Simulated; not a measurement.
A series of calculations on Si

## 1. Relaxation

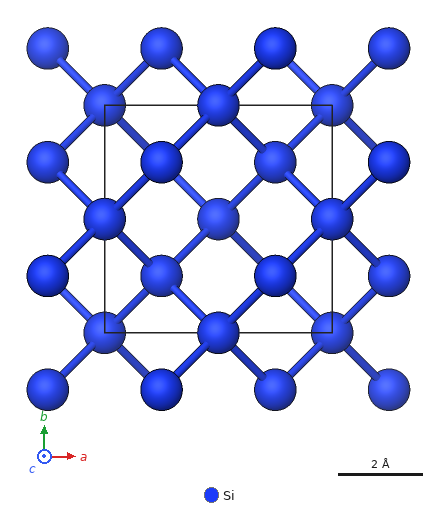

This is the input geometry for a relaxation of crystalline Si (set up in Fd-3m). The picture is a ball-and-stick view of the conventional cell (4 times the calculation's cell), seen along the c axis. Lengths and directions refer to the drawn axes.

Computed with DFT PBE, scalar-relativistic, plane waves, PAW.

Input file:
```yaml
crystal:
  lattice:
    - [0.0, 2.72185119, 2.72185119]
    - [2.72185119, 0.0, 2.72185119]
    - [2.72185119, 2.72185119, 0.0]
  atoms:
    - { symbol: Si, position: [0.75, 0.75, 0.75] }
    - { symbol: Si, position: [0.5, 0.5, 0.5] }
basis:
  ecutwfc: 420
kpoints:
  mp_grid: { grid: [8, 8, 8] }
hamiltonian:
  xc: pbe
scf:
  occupations: { method: gaussian, width: 0.02 }
output:
  forces: true
  stress: true
  eigenvalues: true
  write_density: true
  write_potential: true
  elf: true
  volumetric_format: npy
relax:
  adjacent_minimum: "off"
  f_tol: 0.005
  max_steps: 80
  cell: { stress_tol: 0.05 }
```

Run as
```bash
dft run input.yaml --threads 4 --pin off --max-ram 8192MiB --backend cpu --events-out ev --progress --plain --runs-dir out
```

Q: Predict the outcome.

A: After 2 accepted moves (3 points after the start) the energy has fallen by 1.2 meV per atom. All forces vanish by symmetry, so only the cell relaxes. Pressure: 1.34 GPa at the start and 0.01 GPa at the end. At 1 point the geometry stayed and the basis and grid were re-selected for the new cell (energy shift of less than 0.05 meV per atom at most each time). The atoms keep their places relative to the cell (all moves are under 0.005 Å). The drawn cell changes as follows: a = b = c 5.444 → 5.470 Å (+0.5 %); the volume changes by +1.5 %. Some distances before and after: Si1–Si2 2.357 → 2.369 Å. The space group stays Fd-3m (No. 227). Cost: 1 s on 4 threads of Arm Neoverse V2, with other jobs on the host, peak memory 0.29 GiB.

## 2. Relaxation

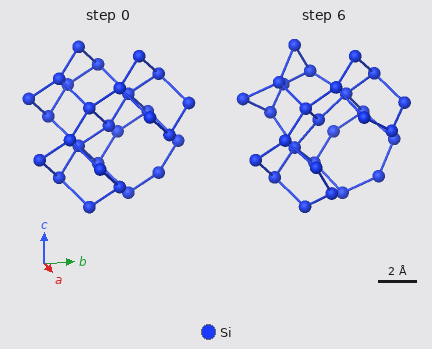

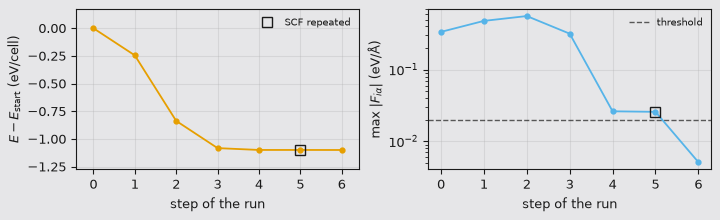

First and last geometry of a relaxation of a defect cell of composition Si (cell charge +2), with the history of the run. A ball-and-stick model of the atoms within 5.0 Å of the atom that moves most (axes of the conventional cell (4 times the calculation's cell) (origin shifted)), seen slightly off an axis. Lengths and directions refer to the drawn axes.

Case: Si on a Si site beside a Si vacancy, charge +2, atoms relaxed.

These are results of DFT PBEsol, scalar-relativistic, plane waves, PAW, not measurements.

The input:
```yaml
crystal:
  lattice:
    - [0.0, 5.4338342048, -5.4338342048]
    - [5.4338342048, 5.4338342048, 0.0]
    - [5.4338342048, 0.0, -5.4338342048]
  atoms:
    - { symbol: Si, position: [0.125, 0.125, 0.125] }
    - { symbol: Si, position: [0.125, 0.625, 0.125] }
    - { symbol: Si, position: [0.625, 0.125, 0.125] }
    - { symbol: Si, position: [0.625, 0.625, 0.125] }
    - { symbol: Si, position: [0.125, 0.125, 0.625] }
    - { symbol: Si, position: [0.125, 0.625, 0.625] }
    - { symbol: Si, position: [0.625, 0.125, 0.625] }
    - { symbol: Si, position: [0.625, 0.625, 0.625] }
    - { symbol: Si, position: [0.25, 0.25, 0.25] }
    - { symbol: Si, position: [0.75, 0.75, 0.25] }
    - { symbol: Si, position: [0.75, 0.25, 0.25] }
    - { symbol: Si, position: [0.25, 0.75, 0.75] }
    - { symbol: Si, position: [0.25, 0.25, 0.75] }
    - { symbol: Si, position: [0.75, 0.75, 0.75] }
    - { symbol: Si, position: [0.75, 0.25, 0.75] }
total_charge: 2
basis:
  ecutwfc: 420
  xc_grid: 2
kpoints:
  mp_grid: { grid: [3, 3, 3], shift: [0.0, 0.0, 0.0] }
hamiltonian:
  xc: pbesol
scf:
  occupations: { method: gaussian, width: 0.02 }
output:
  forces: true
  stress: false
  eigenvalues: true
relax:
  adjacent_minimum: "off"
  f_tol: 0.02
  max_steps: 60
```

Run as
```bash
dft run input.yaml --threads 4 --pin off --max-ram 10240MiB --backend cpu --events-out ev --progress --plain --runs-dir out
```

Read the history and describe the run.

It converged. The energy falls by 1.099 eV per cell of the calculation in 5 accepted moves (6 points after the start). Largest force component: 0.34 eV/Å at the start, 0.0051 eV/Å at the end. 1 step only repeated the SCF at the same geometry. The largest moves, 0.48 Å, are those of Si1, Si2, Si4 and Si6. Si2 goes along [−1 −1 1]. The cell doesn't change. Among the contacts that change: Si1–Si2 3.842 → 3.058 Å, Si3–Si15 2.353 → 2.305 Å, Si1–Si11 2.353 → 2.311 Å, Si3–Si10 2.353 → 2.316 Å. Bond angles that change, for instance: Si2–Si10–Si4 109.5° → 82.8°, Si12–Si6–Si13 109.5° → 118.9°, Si3–Si10–Si8 109.5° → 115.6°.

Limits of the set-up: the periodic images lie only 7.7 Å apart, so the values are limited by the cell's size; the cell is charged, on a uniform background, and energies carry no finite-size correction.

## 3. Path

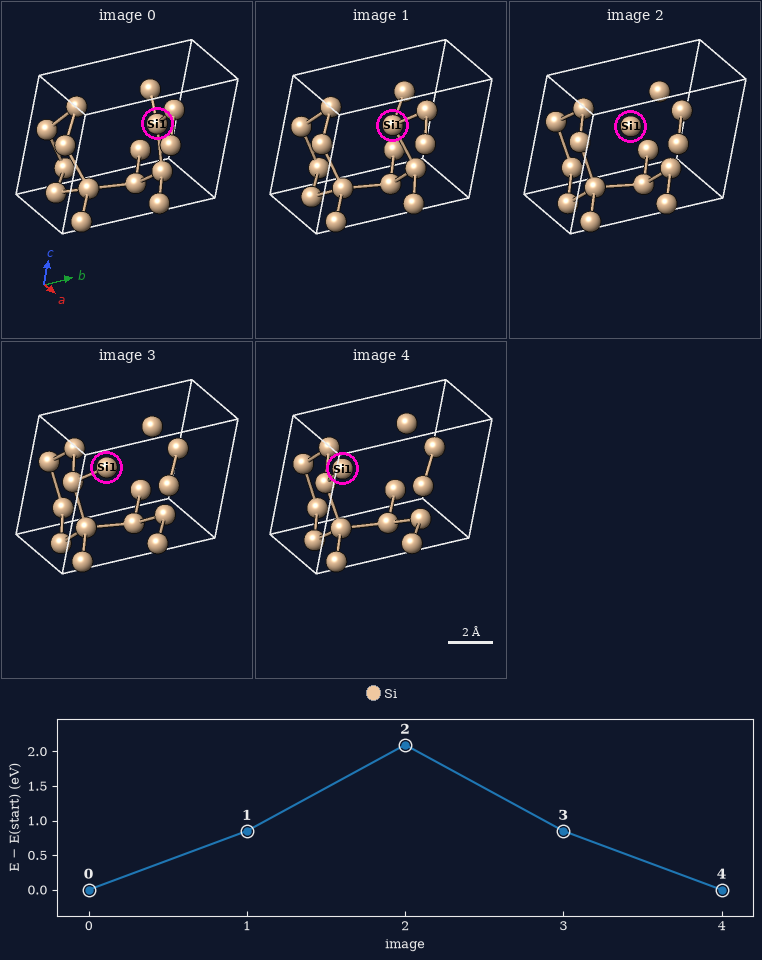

A nudged-elastic-band calculation for a defect cell of composition Si (cell charge +2) (15 atoms in the cell). Images are numbered from 0 (start) to 4 (end). The picture is a ball-and-stick view of the reduced simulation cell (origin moved), seen slightly off an axis. The moving atom is ringed, with any periodic copies. Lengths and directions refer to the drawn axes. Bonds to atoms that aren't drawn are left out.

Computed with DFT PBEsol, scalar-relativistic, plane waves, PAW. Set-up: plane-wave cutoff 420 eV; k-point mesh 3 × 3 × 3; Gaussian smearing 0.02 eV; 3 movable images; climbing image.

Read off the barrier and say what moves.

The two ends have the same energy, and the highest point, image 2, lies 2.09 eV above the start. A Si atom travels furthest, 3.31 Å from end to end, along [1 −3 1], on a straight line. At the highest image its nearest neighbour (Si) is 2.89 Å away, against 2.31 Å at the start, and the surrounding atoms stand up to 0.35 Å off the mean of their end positions. Breaking: 3 Si–Si (2.31 → 4.63 Å). Forming: 3 Si–Si (4.63 → 2.31 Å). The band converged in 8 iterations. The largest component of the band force went from 0.85 to 0.017 eV/Å. The climbing image converged on the top of the path. Its curvatures weren't checked.

Limits of the set-up: the periodic images lie only 7.7 Å apart, so the values are limited by the cell's size; the cell is charged, on a uniform background, and energies carry no finite-size correction.

The run took 2.5 min on 4 threads of Arm Neoverse V2, on a shared host, peak memory 1.3 GiB.
